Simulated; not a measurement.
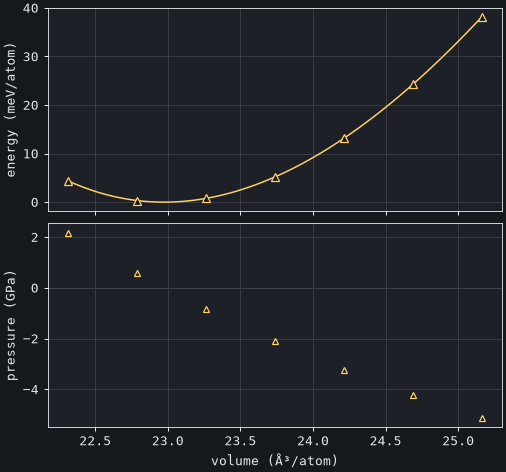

**Figure.** Energy and pressure against volume for CdSe, space group Fm-3m (No. 225).

A third-order Birch–Murnaghan fit gives V0 = 22.97 Å³/atom, B0 = 69.8 GPa and B′ = 4.7. The energy is 4.36 meV/atom at volume 22.31 Å³/atom and 38.14 meV/atom at 25.16 Å³/atom; the lowest computed point is at volume 22.79 Å³/atom (0.33 meV/atom), in a single well. The pressure falls from 2.18 GPa at volume 22.31 Å³/atom to −5.12 GPa at 25.16 Å³/atom, and changes sign near 22.98 Å³/atom.

How it was computed, with an electronic-structure code: all-electron LAPW DFT, no spin polarisation; energies at scaled volumes of the given cell, shape and fractions fixed, counted from the fit's minimum, third-order Birch-Murnaghan fit. Level: r2SCAN.

```csv
setting,value
k mesh,8×8×8
occupations,Fermi–Dirac
smearing width,0.05 eV
potentials,"all electron LAPW, scalar relativistic"
program settings,basis error eV/atom 0.001
```

Cell as given: a = 4.064 Å, b = 4.064 Å, c = 4.064 Å, α = 60.00°, β = 60.00°, γ = 60.00°; 2 atoms.

Run time: the r2SCAN equation of state behind this (2 atoms in its input) took 74 s (wall time) on one thread of Arm Neoverse V1. The host was shared with other jobs. The program was a development build.
